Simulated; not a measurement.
CsSnI3: several calculations on one system

**1. Relaxation**

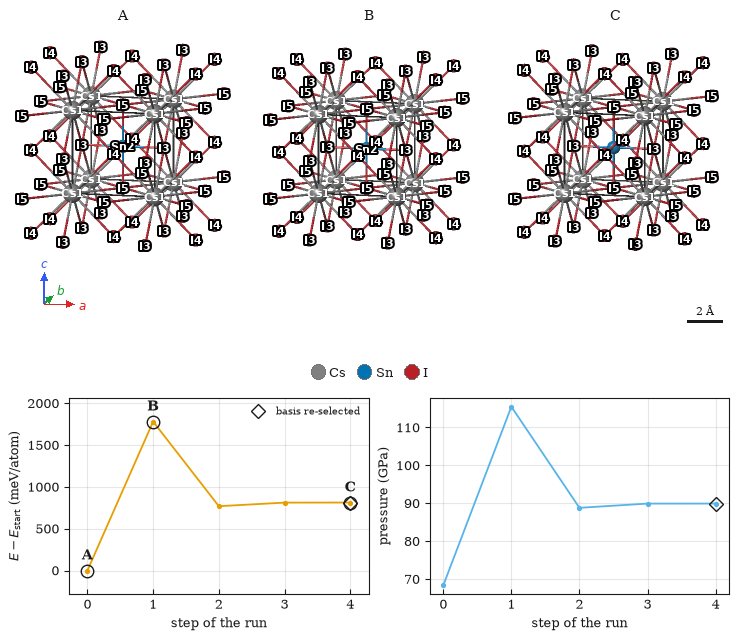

Frames of a relaxation of a crystal of CsSnI$_{3}$ (set up in Pm-3m), marked on the history of the run. The picture is a ball-and-stick view of the cell of the calculation, seen slightly off an axis.

Case: relaxed at 90 GPa.

Level of theory: DFT PBEsol, scalar-relativistic, plane waves, PAW.

Input file:
```yaml
crystal:
  lattice:
    - [4.8503355564, 0.0, 0.0]
    - [0.0, 4.8503355564, 0.0]
    - [0.0, 0.0, 4.8503355564]
  atoms:
    - { symbol: Cs, position: [0.0, 0.0, 0.0] }
    - { symbol: Sn, position: [0.5, 0.5, 0.5] }
    - { symbol: I, position: [0.0, 0.5, 0.5] }
    - { symbol: I, position: [0.5, 0.0, 0.5] }
    - { symbol: I, position: [0.5, 0.5, 0.0] }
basis:
  ecutwfc: 420
kpoints:
  mp_grid: { grid: [8, 8, 8] }
hamiltonian:
  xc: pbesol
scf:
  occupations: { method: gaussian, width: 0.1 }
output:
  forces: true
  stress: true
  eigenvalues: true
relax:
  adjacent_minimum: "off"
  f_tol: 0.008
  max_steps: 50
  cell: { stress_tol: 0.08, p_target: 90.0 }
```

Command:
```bash
dft run input.yaml --threads 1 --pin off --max-ram 2560MiB --backend cpu --events-out ev --progress --plain --runs-dir out
```

**Describe the path.**

No atom moves by more than 0.005 Å relative to the cell. The volume changes by −7.3 %, with a = b = c 4.850 → 4.730 Å (−2.5 %). Some distances before and after: Cs1–I3 3.430 → 3.345 Å, Sn2–I3 2.425 → 2.365 Å. The space group stays Pm-3m (No. 221). Over 3 accepted moves (4 points after the start) the energy rises by 813 meV per atom. With the target pressure of 90 GPa, the enthalpy E + pV changes by −117 meV per atom. All forces vanish by symmetry, so only the cell relaxes. The pressure goes from 68.35 to 89.93 GPa. At 1 point the geometry stayed and the basis and grid were re-selected for the new cell (energy shift of 0.9 meV per atom at most each time). Energy changes below include the shifts from bases selected anew. From step 0 to 1: volume −13.9 %, energy +1781 meV per atom. From step 1 to 4: volume +7.8 %, energy −968 meV per atom.

| step | E − E(0), meV/atom | pressure, GPa | volume, Å³/atom | note |
| --- | --- | --- | --- | --- |
| 0 | 0.00 | 68.35 | 22.822 |  |
| 1 | 1781.04 | 115.49 | 19.644 |  |
| 2 | 769.09 | 88.81 | 21.243 |  |
| 3 | 811.83 | 89.93 | 21.167 |  |
| 4 | 812.73 | 89.93 | 21.167 | same geometry, new basis |

**2. Relaxation**

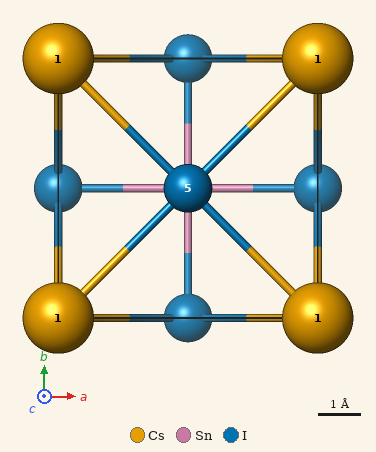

A crystal of CsSnI3 (set up in Pm-3m), before the relaxation. The picture is a ball-and-stick view of the cell of the calculation, seen along the c axis.

All numbers below come from DFT PBEsol, scalar-relativistic, plane waves, PAW.

The input:
```yaml
crystal:
  lattice:
    - [6.2057, 0.0, 0.0]
    - [0.0, 6.2057, 0.0]
    - [0.0, 0.0, 6.2057]
  atoms:
    - { symbol: Cs, position: [0.0, 0.0, 0.0] }
    - { symbol: Sn, position: [0.5, 0.5, 0.5] }
    - { symbol: I, position: [0.0, 0.5, 0.5] }
    - { symbol: I, position: [0.5, 0.0, 0.5] }
    - { symbol: I, position: [0.5, 0.5, 0.0] }
basis:
  ecutwfc: 420
kpoints:
  mp_grid: { grid: [6, 6, 6] }
hamiltonian:
  xc: pbesol
scf:
  occupations: { method: gaussian, width: 0.01 }
output:
  forces: true
  stress: true
  eigenvalues: true
relax:
  adjacent_minimum: "off"
  f_tol: 0.005
  max_steps: 80
  cell: { stress_tol: 0.05 }
```

Launched with:
```bash
dft run input.yaml --threads 1 --pin off --max-ram 2560MiB --backend cpu --events-out ev --progress --plain --runs-dir out
```

Question: What does the optimiser find from here?

Answer: The atoms keep their places relative to the cell (all moves are under 0.005 Å). Cell: a = b = c 6.206 → 6.134 Å (−1.2 %). Volume −3.4 %. Near-neighbour distances that change, for instance: Cs1–I3 4.388 → 4.337 Å, Sn2–I3 3.103 → 3.067 Å. The space group stays Pm-3m (No. 221). The energy falls by 14.4 meV per cell of the calculation in 2 accepted moves (3 points after the start). All forces vanish by symmetry, so only the cell relaxes. The pressure goes from −0.57 to 0.02 GPa. The SCF was repeated once at an unchanged geometry on a basis and grid sized afresh for the cell, which shifted the energy by 0.8 meV per cell of the calculation at most.

History of the run:

```csv
step,"E − E(0), meV/atom","pressure, GPa","volume, Å³/atom",note
0,0.00,-0.57,47.797,
1,-2.16,-0.31,47.038,
2,-3.04,0.02,46.161,
3,-2.88,0.02,46.161,"same geometry, new basis"
```

The end point in the same view:

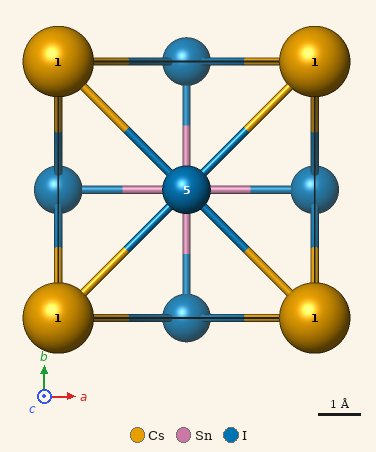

**3. A change**

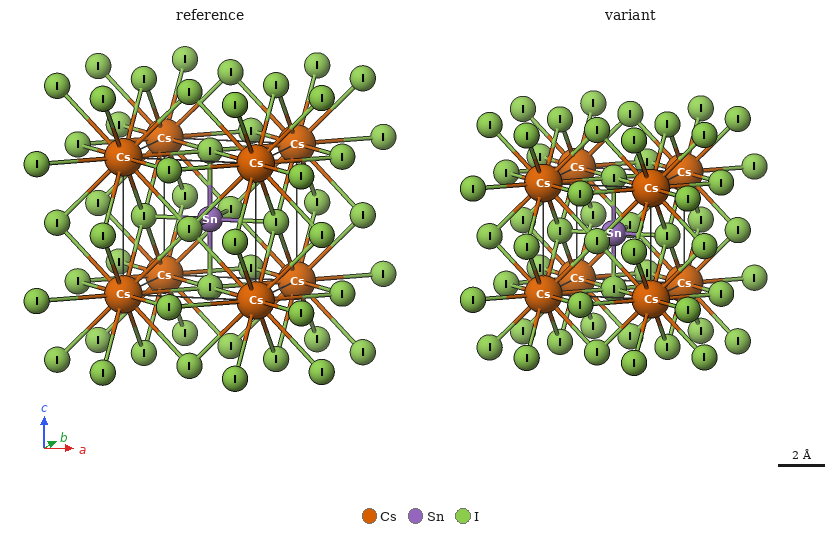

Left: solid CsSnI$_{3}$ (set up in Pm-3m). Right: the same structure after one change, at the same scale. A ball-and-stick model of the cell of the calculation, seen from a free direction.

All numbers below come from DFT PBEsol, scalar-relativistic, plane waves, PAW. Set-up: plane-wave cutoff 420 eV; occupations gaussian; no spin polarisation. The k-mesh is chosen for each cell (6×6×6, 8×8×8). Smearing widths differ between the runs.

The crystal is put under a hydrostatic pressure of 50 GPa. Cell and atoms are relaxed at that pressure.

Question: How do the computed properties respond?

Answer: The drawn cell changes as follows: a = b = c 6.134 → 4.981 Å (−18.8 %); the volume changes by −46.4 %. The atoms keep their places relative to the cell (all moves are under 0.005 Å). Among the bonded contacts that change: Cs–I 4.337 → 3.522 Å, I–Sn 3.067 → 2.491 Å. The space group stays Pm-3m (No. 221). It costs 1823 meV per atom. (The two runs use different k-meshes.) Pressure: 0.0 GPa before, 50.0 GPa after.

**4. Series**

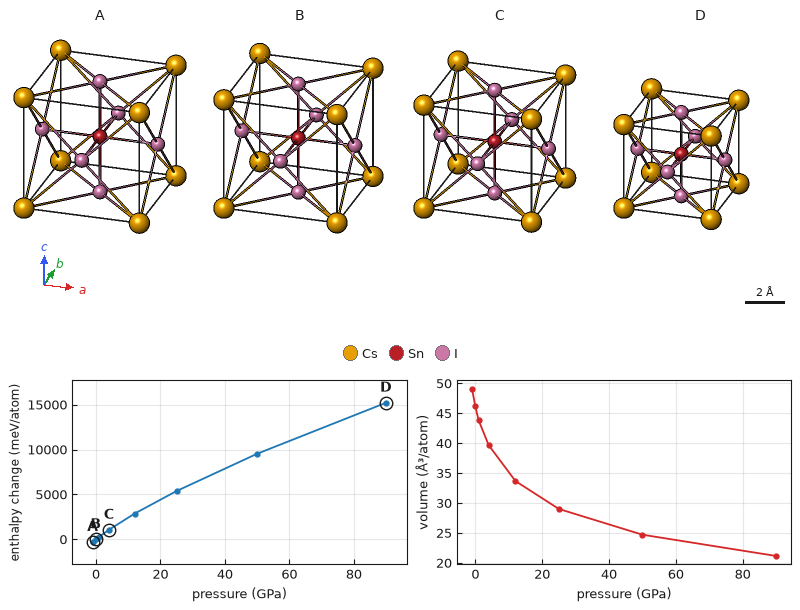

Members of a series of calculations on a crystal of CsSnI3 (set up in Pm-3m), marked on the first curve. The picture is a ball-and-stick view of the cell of the calculation, seen from a free direction.

Computed with an electronic-structure code, DFT PBEsol, scalar-relativistic, plane waves, PAW. Settings: plane-wave cutoff 420 eV; occupations gaussian; no spin polarisation. The k-mesh is chosen for each cell (6×6×6, 8×8×8). Smearing widths differ between the runs.

How does the crystal respond to pressure?

Answer. The structure is relaxed at several pressures. A (pressure −1.0 GPa): enthalpy change −297 meV/atom, volume 49.11 Å³ per atom. B (pressure 0.0 GPa): enthalpy change 0.0 meV/atom, volume 46.16 Å³ per atom. C (pressure 4.0 GPa): enthalpy change 1060 meV/atom, volume 39.68 Å³ per atom. D (pressure 90.0 GPa): enthalpy change 15222 meV/atom, volume 21.17 Å³ per atom. The rest compares A with D. Cell: a = b = c 6.262 → 4.730 Å (−24.5 %). Volume −56.9 %. Among the bonded contacts that change: Cs–I 4.428 → 3.345 Å, I–Sn 3.131 → 2.365 Å.

Run times: 7 of the runs behind this (inputs of 5 atoms) took 52 s to 1.7 min of wall time each (median 75 s), on one thread of Arm Neoverse V1. The hosts were shared, so the times are rough. The program was a development build.
